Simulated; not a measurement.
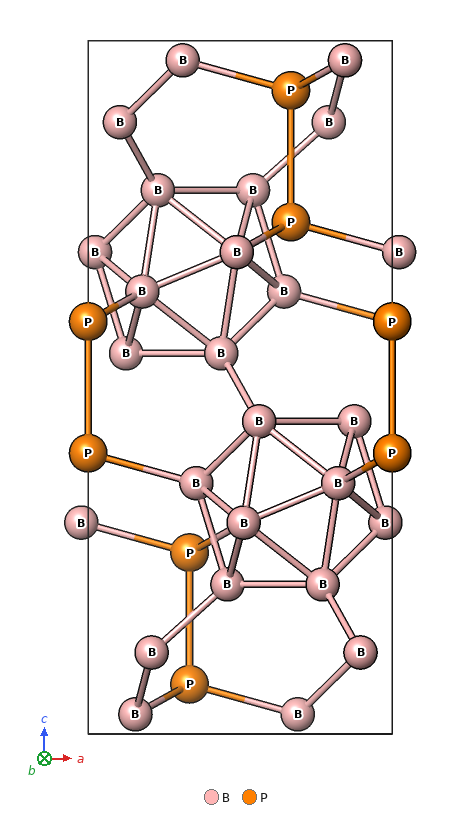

We look at a ball-and-stick model of the crystal along the b axis. Atoms at the boundary of the conventional unit cell (the box) are drawn once for each face, edge or corner they touch.

Lattice: a = 5.97 Å, b = 5.97 Å, c = 11.79 Å, α = 90.00°, β = 90.00°, γ = 120.00°.

Sticks mark B–B up to 1.95 Å, B–P up to 2.22 Å, P–P up to 2.48 Å (cut-off distances).

The composition is B6P.

Lattice type?

Answer. Rhombohedral (trigonal R) lattice; the crystal system is trigonal.

How many neighbours does P have, and of what kind?

Answer. Each P has three B and one P in a distorted tetrahedral arrangement (about 1.9 Å to B, 2.2 Å to P).

What is the topology of the bonding, in broad terms?

Answer. The bonds build a three-dimensional framework.

The cell started as a structure listed in the Materials Project. Earlier steps of the study, as a rule a relaxation of our own, may have changed the cell and positions, so they can lie some per cent off the listed ones. It was run through an electronic-structure code as a DFT input.

The run behind this (14 atoms in its input, 3 SCF iterations) took 7.3 s of wall time on 4 threads of virtual AMD Turin (Zen 5), with a peak memory of 0.51 GiB. The host was shared, and the program was a development build.
